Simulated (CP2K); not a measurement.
```
Zr N
1.0
    -3.25269    0.00000    0.00000
     0.00000    3.75588    2.65581
     0.00000    1.87794   -2.65581
Zr N
2 2
Direct
  0.50000 0.50000 0.50310
  0.00000 0.00000 0.00310
  0.99873 0.49992 0.99443
  0.49873 0.99992 0.49443
```

Space group Imm2 (the symbol depends on the tolerance); changed on purpose from its base cell (atoms moved at random by about 0.05 A).

Method: Kohn-Sham DFT of a periodic cell, PBE, GTH-PBE with UZH-TZVP basis in CP2K 2026.2.

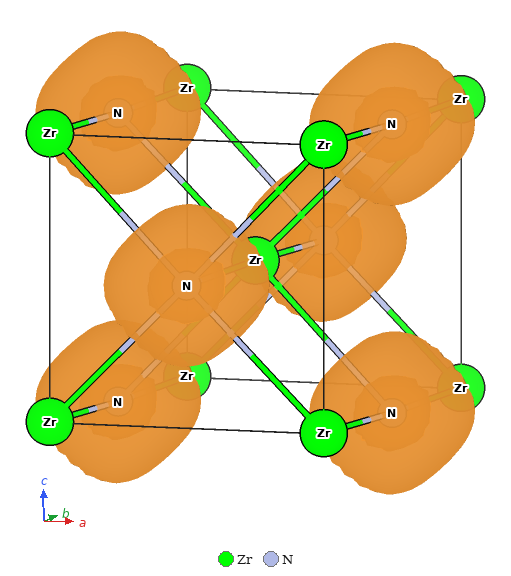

ZrN. Isosurface of the electron localisation function at 0.7 (orange), seen slightly off an axis. Core shells and regions of very low density are left out. Sticks mark near contacts.

In a pseudopotential calculation such maps are meaningful between the atoms, not at the nuclei.

Q: Describe the localisation domains.

A: The ELF exceeds this value in two regions wrapped around N (the valence shell of each), counted in one cell of 4 atoms. Regions shared between cells count once. Profiles from the grid: Zr–N (2.28 Å): the ELF peaks at about 0.80 in the valence shell of N, 0.6 Å from its nucleus, and drops to about 0.15 between the two atoms; no shared electron pair shows on this line. Zr–N (2.32 Å): the ELF peaks at about 0.80 in the valence shell of N, 0.6 Å from its nucleus, and drops to about 0.15 between the two atoms: no localised pair shows between them.

Cost: the PBE single point behind this (2 atoms in its input) needed 5.9 min of wall time on one thread of Arm Neoverse N1. The command was `OMP_NUM_THREADS=1 cp2k.psmp -i zrn_scf.inp -o zrn_scf.out`. The host was shared with other jobs.
